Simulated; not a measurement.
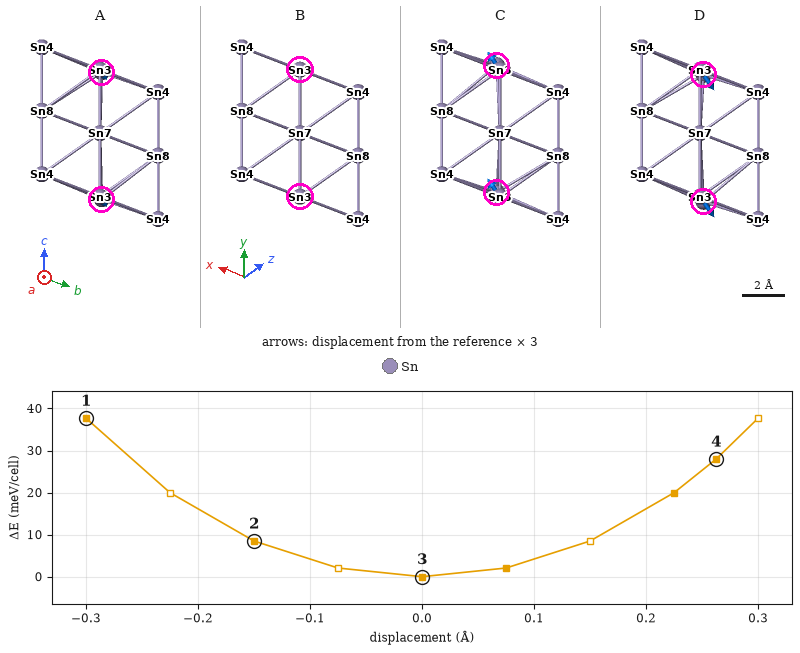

A scan of solid Sn (Immm): a Sn atom (one in each cell of 8 atoms) is moved along Cartesian [1 1 0], all else fixed. The frames are shuffled; the numbered points of the plot belong to them. Hollow markers are points alike by symmetry, not computed again. A ball-and-stick model of the cell of the calculation, seen along the a axis. The ringed atoms are those of the scanned coordinate. Blue arrows: displacements from the reference.

These are results of DFT PBEsol, scalar-relativistic, plane waves, PAW, not measurements. Set-up: plane-wave cutoff 420 eV; k-point mesh 10 × 10 × 10; occupations gaussian; smearing width 0.15 eV; no spin polarisation. Energies (free energies at the smearing named) are counted from the cell as listed in its source, which wasn't relaxed.

> Which frame belongs to which numbered point?

Point 1 is frame D (the displacement −0.30 Å, 37.7 meV/cell); 2 is frame A (the displacement −0.15 Å, 8.5 meV/cell); 3 is frame B (the displacement 0.00 Å, 0.0 meV/cell); 4 is frame C (the displacement 0.2625 Å, 28.0 meV/cell). The lowest computed point lies at the displacement 0.00 Å (0.0 meV/cell). At the ends of the scan the energy is 37.7 meV/cell (−0.30 Å) and 37.7 meV/cell (0.30 Å). A fit over the points gives a curvature at zero of about 0.76 eV/Å². The well is symmetric. At the highest point the shortest interatomic distance is 3.19 Å, against 3.41 Å in the reference. The distortion takes the space group from Immm to Cm.

Cost: 6 of the runs behind this (PBEsol single point; inputs of 8 atoms) took 76 s to 4.7 min of wall time each (median 3.1 min), on 2 threads of Arm Neoverse V2. Launch command: `dft run input.yaml --threads 2 --pin off --max-ram 5120MiB --backend cpu --events-out ev --progress --plain --runs-dir out`. The hosts were shared, and the program was a development build.
